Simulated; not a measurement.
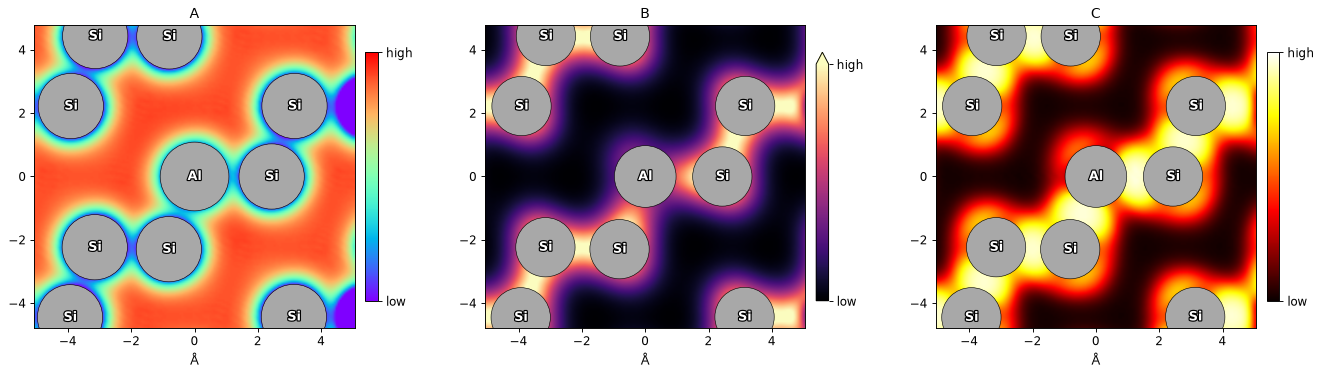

AlSi₃₁ (cell with a defect): 3 fields on the (101̄) plane of the calculation cell, with unlabelled colour scales. Grey discs cover the atomic cores.

Spin-polarised.

These are results of an electronic-structure code, DFT PBEsol, scalar-relativistic, plane waves, PAW, not measurements.

Q: The panels show electron localisation function, electrostatic potential energy of an electron and valence pseudo-density in some order. Assign them.

A: Panel A: electrostatic potential energy of an electron (low next to the atoms, rising into the space between them). Panel B: valence pseudo-density. Panel C: electron localisation function. From the grid: Si–Si (2.34 Å): ρ is about 0.57 e/Å³ halfway; the ELF peaks at about 0.95 between the atoms. Al–Si (2.44 Å): the density is about 0.44 e/Å³ at the midpoint; the ELF peaks at about 0.95 between the atoms.

Run time: the PBEsol relaxation behind this (32 atoms in its input) took 25 s of wall time on 8 threads of Arm Neoverse V1, with a peak memory of 1.5 GiB. The host was shared, and the program was a development build.
